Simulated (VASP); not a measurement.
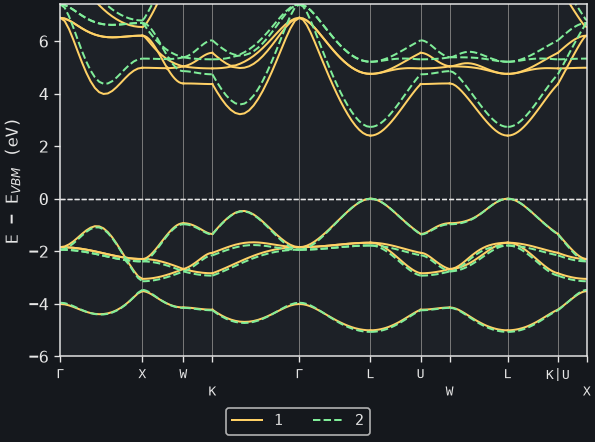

Band structures of rocksalt TlCl, space group Fm-3m, 2 atoms in the primitive cell (cubic a = 6.439 Å), by two methods on the same cell. Each is counted from its own valence-band top.

Which curve is which? The methods: PW91, r2SCAN.

1 is PW91; 2 is r2SCAN. PW91 gives a gap of 2.40 eV along the path and r2SCAN gives a gap of 2.73 eV along the path.

Settings. PW91: VASP PAW PBE potentials, release 64 (Tl_d, Cl), no spin polarisation, no spin-orbit coupling, 7×7×7 k mesh, 520 eV cutoff, Fermi-Dirac smearing of 0.05 eV (VASP 6.6.1). r2SCAN: VASP PAW PBE potentials, release 64 (Tl_d, Cl), no spin polarisation, no spin-orbit coupling, 7×7×7 k mesh, 520 eV cutoff, Fermi-Dirac smearing of 0.05 eV (VASP 6.6.1).

The PAW data sets were made with another functional. Spin-orbit coupling is left out, which matters for Tl. The usual form of TlCl is CsCl-type.

Wall time of the runs with 2 atoms in the input: PW91 band structure, 52 s; r2SCAN band structure, 3.6 min. They ran on one MPI rank of Intel Xeon 6975P-C (Granite Rapids). The times give a sense of scale, and aren't a controlled comparison. The hosts were shared, so the times are rough.
